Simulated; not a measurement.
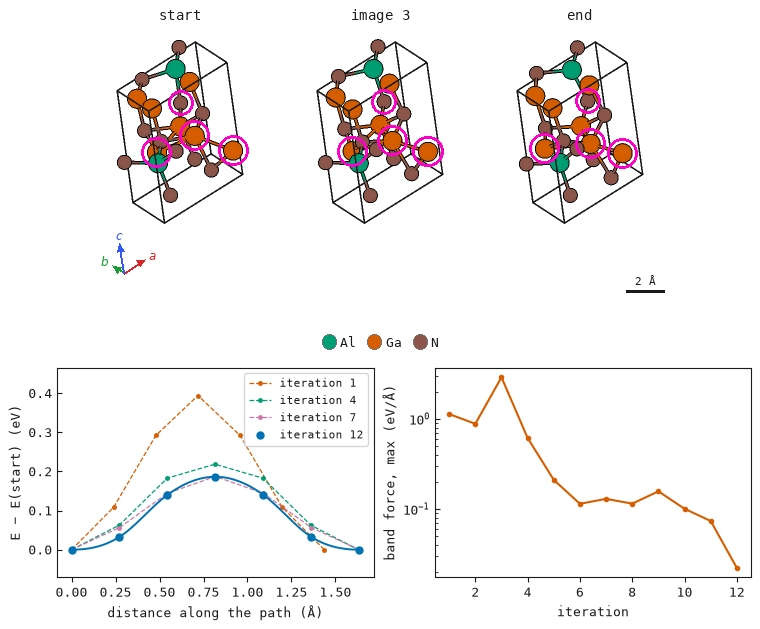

A search for the minimum-energy path of a defect cell of composition Al2Ga7N8 (17 atoms in the cell) by the nudged elastic band. Images are numbered from 0 (start) to 6 (end). The plot follows the band through its iterations. A ball-and-stick model of the reduced simulation cell (origin moved), seen slightly off an axis. The atoms that move most are ringed. Lengths and directions refer to the drawn axes. Bonds to atoms that aren't drawn are left out.

Theory: DFT PBE, scalar-relativistic, plane waves, PAW.

Input file:
```yaml
crystal:
  lattice:
    - [-4.5114331986, 4.5114331986, 0.0]
    - [0.0, 4.5114331986, -4.5114331986]
    - [-4.5114331986, 0.0, -4.5114331986]
  atoms:
    - { symbol: Al, position: [0.4896903054, 0.5050347904, 0.4958419421] }
    - { symbol: Al, position: [0.0137209806, -0.0209071249, 0.023690757] }
    - { symbol: Ga, position: [-0.0288625193, 0.5164301942, 0.5284454639] }
    - { symbol: Ga, position: [0.5139656202, -0.0099892747, -0.0274888522] }
    - { symbol: Ga, position: [-0.0288848669, -0.0204299592, 0.5283991916] }
    - { symbol: Ga, position: [0.5139596885, 0.5190898976, -0.0274667782] }
    - { symbol: Ga, position: [-0.0051744507, 0.4987154343, 0.0033571294] }
    - { symbol: Ga, position: [0.6463499094, -0.0456550055, 0.4405301146] }
    - { symbol: "N", position: [0.6033633143, 0.1503613596, 0.6187581384] }
    - { symbol: "N", position: [0.137425606, 0.5994394037, 0.1354093749] }
    - { symbol: "N", position: [0.6033913489, 0.623082511, 0.6187709528] }
    - { symbol: "N", position: [0.1374303922, 0.1233354643, 0.1353813692] }
    - { symbol: "N", position: [0.1320039997, 0.6119221325, 0.6397373614] }
    - { symbol: "N", position: [0.6571417016, 0.1423070167, 0.0538226018] }
    - { symbol: "N", position: [0.6237398359, 0.6211736534, 0.1295131656] }
    - { symbol: "N", position: [0.0667045456, 0.1305854768, 0.6676620648] }
    - { symbol: Ga, position: [0.2893627062, 1.1942899794, 0.3176097666] }
basis:
  ecutwfc: 420
  xc_grid: 2
kpoints:
  mp_grid: { grid: [2, 2, 2], shift: [0.0, 0.0, 0.0] }
hamiltonian:
  xc: pbe
scf:
  occupations: { method: gaussian, width: 0.02 }
output:
  forces: true
neb:
  images: 5
  f_tol: 0.05
  max_iterations: 70
  order_check: false
  final_atoms:
    - { symbol: Al, position: [0.5050347904, 0.4896903054, 0.4958419421] }
    - { symbol: Al, position: [-0.0209071249, 0.0137209806, 0.023690757] }
    - { symbol: Ga, position: [-0.0456550055, 0.6463499094, 0.4405301146] }
    - { symbol: Ga, position: [0.4987154343, -0.0051744507, 0.0033571294] }
    - { symbol: Ga, position: [-0.0204299592, -0.0288848669, 0.5283991916] }
    - { symbol: Ga, position: [0.5190898976, 0.5139596885, -0.0274667782] }
    - { symbol: Ga, position: [-0.0099892747, 0.5139656202, -0.0274888522] }
    - { symbol: Ga, position: [0.5164301942, -0.0288625193, 0.5284454639] }
    - { symbol: "N", position: [0.6119221325, 0.1320039997, 0.6397373614] }
    - { symbol: "N", position: [0.1423070167, 0.6571417016, 0.0538226018] }
    - { symbol: "N", position: [0.623082511, 0.6033913489, 0.6187709528] }
    - { symbol: "N", position: [0.1233354643, 0.1374303922, 0.1353813692] }
    - { symbol: "N", position: [0.1503613596, 0.6033633143, 0.6187581384] }
    - { symbol: "N", position: [0.5994394037, 0.137425606, 0.1354093749] }
    - { symbol: "N", position: [0.6211736534, 0.6237398359, 0.1295131656] }
    - { symbol: "N", position: [0.1305854768, 0.0667045456, 0.6676620648] }
    - { symbol: Ga, position: [0.1942899794, 1.2893627062, 0.3176097666] }
```

Run as
```bash
dft run input.yaml --threads 4 --pin off --max-ram 10240MiB --backend cpu --events-out ev --progress --plain --runs-dir out
```

> Did the band converge, and can the barrier be trusted?

The run is converged, with reservations. The band converged in 12 iterations. The largest component of the band force went from 1.1 to 0.022 eV/Å. The climbing image converged on the top of the path. Its curvatures weren't checked. The first iteration put the highest image at 0.394 eV. The two ends have the same energy, and the highest point, image 3, lies 0.187 eV above the start.

Limits of the set-up: the cell has an odd number of electrons but was run without spin polarisation; the k-point mesh may be coarse for a cell with partly filled bands; the periodic images lie only 6.4 Å apart, so the values are limited by the cell's size.

Timing: the PBE path search behind this (17 atoms in its input) took 3.2 min of wall time on 4 threads of Arm Neoverse V1, with a peak memory of 1.3 GiB. The host was shared, and the program was a development build.
